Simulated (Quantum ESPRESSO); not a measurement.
## Energy of TiPt₃ along an even scaling of the cell

System: TiPt₃ (Pm-3m, 4 atoms in the cell).
Method: Kohn-Sham DFT of a periodic cell, PBEsol, GBRV 1.5 PBEsol, no spin polarisation (Quantum ESPRESSO 7.5).

The 7 runs differ only in the geometry, by an even scaling of the cell at fixed fractional positions. The structure derives from an entry of the Crystallography Open Database.

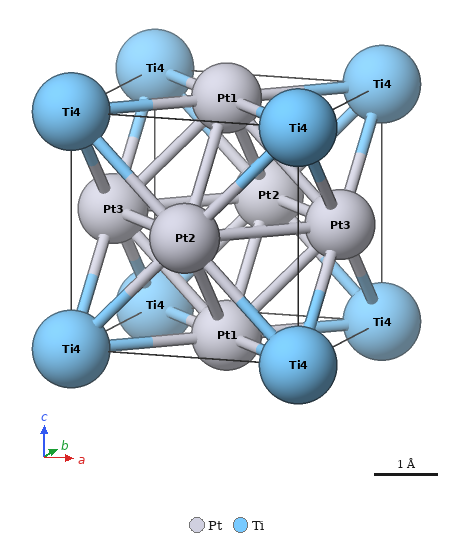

Figure 1. The structure of run 4 (ball-and-stick view of the cell of the calculation, seen slightly off an axis; atoms are numbered from 1 in the order of the input).

**Input of run 4**
```
&CONTROL
  calculation = 'scf'
  prefix = 'pwscf'
  outdir = './tmp'
  pseudo_dir = './pseudo'
  tprnfor = .true.
  tstress = .true.
  disk_io = 'low'
/
&SYSTEM
  ibrav = 0
  nat = 4
  ntyp = 2
  ecutwfc = 45
  ecutrho = 360
  nbnd = 40
  occupations = 'smearing'
  smearing = 'fd'
  degauss = 0.00367493
/
&ELECTRONS
  conv_thr = 8d-10
  electron_maxstep = 120
  mixing_beta = 0.5
/
ATOMIC_SPECIES
Pt   195.0840 pt_pbesol_v1.4.uspp.F.UPF
Ti    47.8670 ti_pbesol_v1.4.uspp.F.UPF
CELL_PARAMETERS angstrom
   3.8970000000    0.0000000000    0.0000000000
   0.0000000000    3.8970000000    0.0000000000
   0.0000000000    0.0000000000    3.8970000000
ATOMIC_POSITIONS crystal
Pt     0.5000000000    0.5000000000    0.0000000000
Pt     0.5000000000    0.0000000000    0.5000000000
Pt     0.0000000000    0.5000000000    0.5000000000
Ti     0.0000000000    0.0000000000    0.0000000000
K_POINTS automatic
7 7 7 0 0 0
```

**File pp_density.in of run 4**
```
&INPUTPP
  prefix = 'pwscf'
  outdir = './tmp'
  filplot = 'density.dat'
  plot_num = 0
/
&PLOT
  nfile = 1
  filepp(1) = 'density.dat'
  iflag = 3
  output_format = 6
  fileout = 'density.cube'
/
```

**File pp_potential.in of run 4**
```
&INPUTPP
  prefix = 'pwscf'
  outdir = './tmp'
  filplot = 'potential.dat'
  plot_num = 11
/
&PLOT
  nfile = 1
  filepp(1) = 'potential.dat'
  iflag = 3
  output_format = 6
  fileout = 'potential.cube'
/
```

Command:
```bash
OMP_NUM_THREADS=1 mpirun -n 2 pw.x -nk 2 -in pw.in > pw.out
OMP_NUM_THREADS=1 mpirun -n 1 pp.x -in pp_density.in > pp_density.out
OMP_NUM_THREADS=1 mpirun -n 1 pp.x -in pp_potential.in > pp_potential.out
```

Run 6 has the same physical settings and fractional positions; its lattice vectors (Å) are:
```
   3.948282    0.000000    0.000000
   0.000000    3.948282    0.000000
   0.000000    0.000000    3.948282
```

**Results, with one run withheld**

```tsv
run	volume per atom (Å³)	free energy per atom, from the lowest run given (meV)	pressure (GPa)
1	13.908	50.64	18.85
2	14.204	21.69	11.66
3	14.500	5.27	5.28
4	14.796	0.00	−0.38
5	15.091	4.58	−5.41
6	15.387	?	?
7	15.683	39.09	−13.79
```

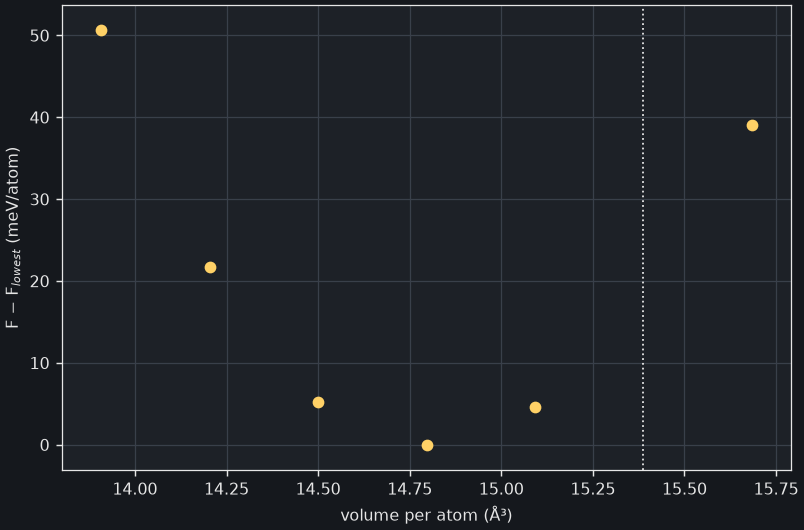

Figure 2. Free energy per atom of the runs given; the dotted line marks run 6.

Estimate the energy of run 6 from the others.

A cubic polynomial in V^(−2/3) (the Birch–Murnaghan form), fitted to the 6 runs given, misses them by at most 0.01 meV per atom. With x = V^(−2/3) − 0.16681 Å⁻², it reads F = 0.85124 + 1858.4 x + 1.0153e+06 x² + 2.8767e+06 x³ (meV per atom). At run 6 it gives 17.94 meV per atom, and the run itself gives 17.98. The slope of the fit gives a pressure −dF/dV of −9.42 GPa there, and the run prints −9.86 GPa. The two needn't agree exactly: the fit is approximate, and the printed stress carries an error of its own. The fit has its minimum at 14.800 Å³ per atom, where V d²F/dV² gives 267 GPa: the bulk modulus at this level, since symmetry fixes the shape and the positions.

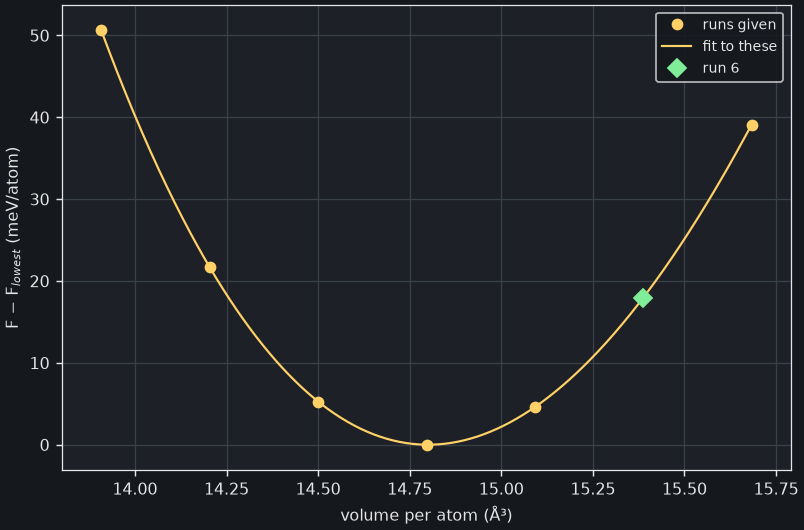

Figure 3. The fit and the withheld run.

**Some lines of the output (run 6)**
```
[...]
     total energy              =    -751.06024160 Ry
     total energy              =    -751.06055804 Ry
     total energy              =    -751.06064975 Ry
     total energy              =    -751.06063496 Ry
     total energy              =    -751.06069288 Ry
     total energy              =    -751.06069322 Ry
     total energy              =    -751.06069373 Ry
     total energy              =    -751.06069379 Ry
     total energy              =    -751.06069380 Ry
     the Fermi energy is    20.7467 ev
!    total energy              =    -751.06069380 Ry
     The total energy is F=E-TS. E is the sum of the following terms:
     Computing stress (Cartesian axis) and pressure
          total   stress  (Ry/bohr**3)                   (kbar)     P=      -98.60
```

Notes on the run: negative rho. Spin–orbit coupling is left out, which matters for Pt.

Cost: 7 timed runs behind this (PBEsol single point; inputs of 4 atoms) needed 61 s to 1.8 min of wall time each (median 98 s), on 2 MPI ranks of Intel Xeon at 2.5 GHz (Skylake/Cascade Lake). The hosts were shared with other jobs.
